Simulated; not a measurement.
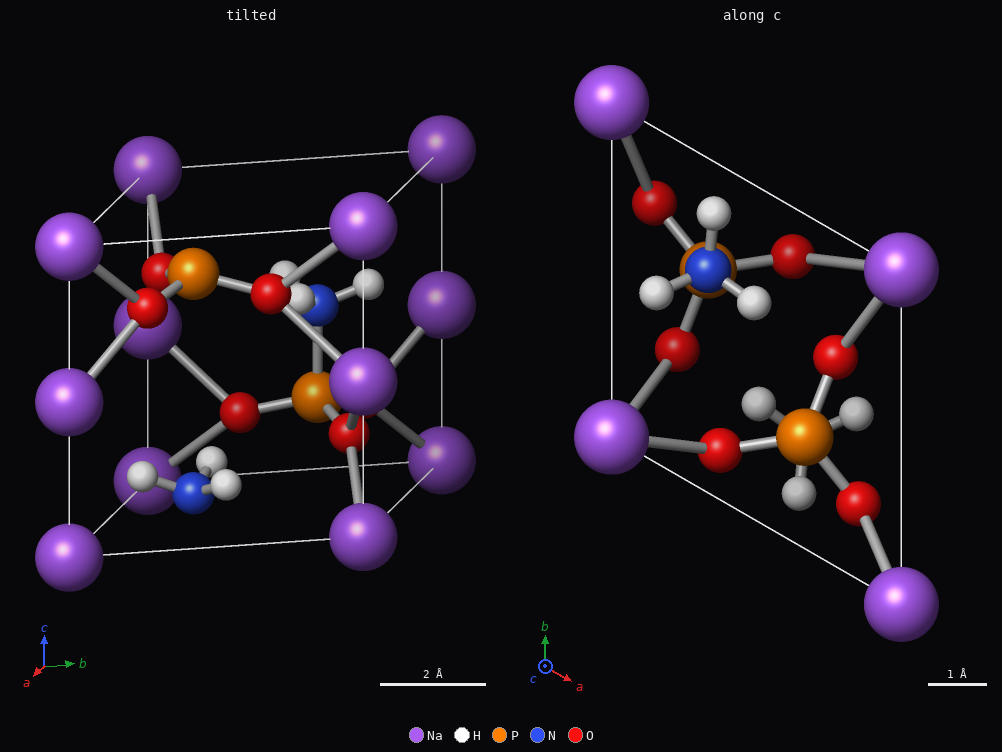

View slightly off an axis and along the c axis, drawn as a ball-and-stick model. The parallelepiped is the conventional unit cell.

The cell is given by a = 5.806 Å, b = 5.806 Å, c = 6.141 Å, α = 90.00°, β = 90.00°, γ = 120.00°.

### What ratio of elements does the structure have?

NaPH₃NO₃. The cell holds 2 Na, 2 P, 6 H, 2 N, 6 O, counting shared atoms by their share.

### State the space group and its number.

P6_3 (No. 173), with Na on 2a, H on 6c, P on 2b, N on 2b and O on 6c.

### What lies around N?

Three H and one P in a distorted tetrahedral arrangement (about 1.1 Å to H, 1.8 Å to P).

### Does the bonding give isolated units, chains, sheets or a framework?

With all bonds counted the structure is a three-dimensional framework. Leaving out the bonds to Na, what remains is separate PH3NO3 groups.

Provenance: a structure listed in the Materials Project. Earlier steps of the study may have refined or changed the cell and positions. A calculation with the program used it as input.

The run behind this (18 atoms in its input) took 14 s on one thread of Intel Xeon Platinum 8488C (Sapphire Rapids). Command: `dft run input.yaml --threads 1 --pin off --max-ram 2560MiB --backend cpu --events-out ev --progress --plain --runs-dir out`. The host was shared, and the program was a development build.
